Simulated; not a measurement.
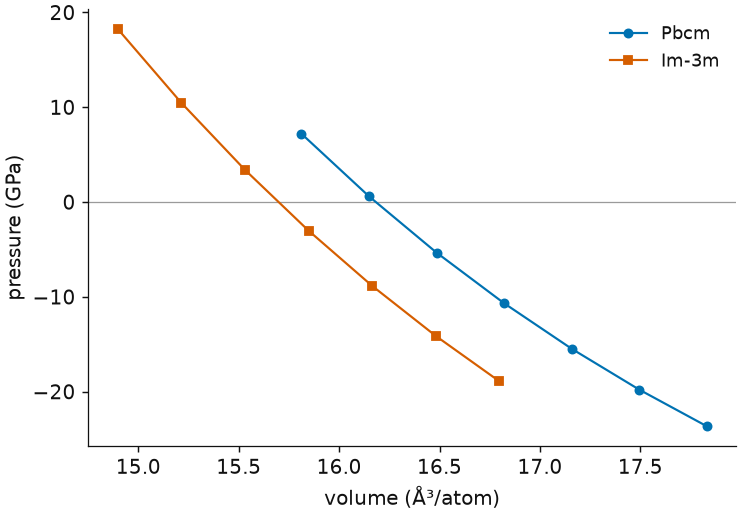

How it was computed, with an electronic-structure code: plane-wave DFT, no spin polarisation; energies at scaled volumes of the given cell, shape and fractions fixed, counted from the fit's minimum, third-order Birch-Murnaghan fit. Level: PBEsol.

occupations Fermi–Dirac; smearing width 0.05 eV; potentials built-in PAW; wave cutoff 420 eV; density cutoff 1680 eV.

Figure. Pressure against volume, with one curve for each structure, for W.

Settings that differ: Pbcm: k mesh 9×6×6; Im-3m: k mesh 12×12×12.

The fitted equilibrium volumes, smallest first, are Im-3m 15.695, Pbcm 16.181 Å³/atom. The fitted bulk moduli, smallest first, are Pbcm 298.2, Im-3m 317.1 GPa. For Pbcm, the pressure falls from 7.21 GPa at volume 15.81 Å³/atom to −23.64 GPa at 17.83 Å³/atom, and changes sign near 16.18 Å³/atom. For Im-3m, the pressure falls from 18.28 GPa at volume 14.90 Å³/atom to −18.91 GPa at 16.80 Å³/atom, and changes sign near 15.70 Å³/atom.

Keep in mind: the atomic fractions, and in a volume scan the shape, are frozen while scaling, which makes layered, chain and framework solids too stiff.

Cost: of two timed runs behind this (PBEsol equation of state), the shorter took 13 s of wall time and the longer 40 s, on one thread of Intel Xeon at 2.3 GHz. The hosts were shared, so the times are rough. The program was a development build.
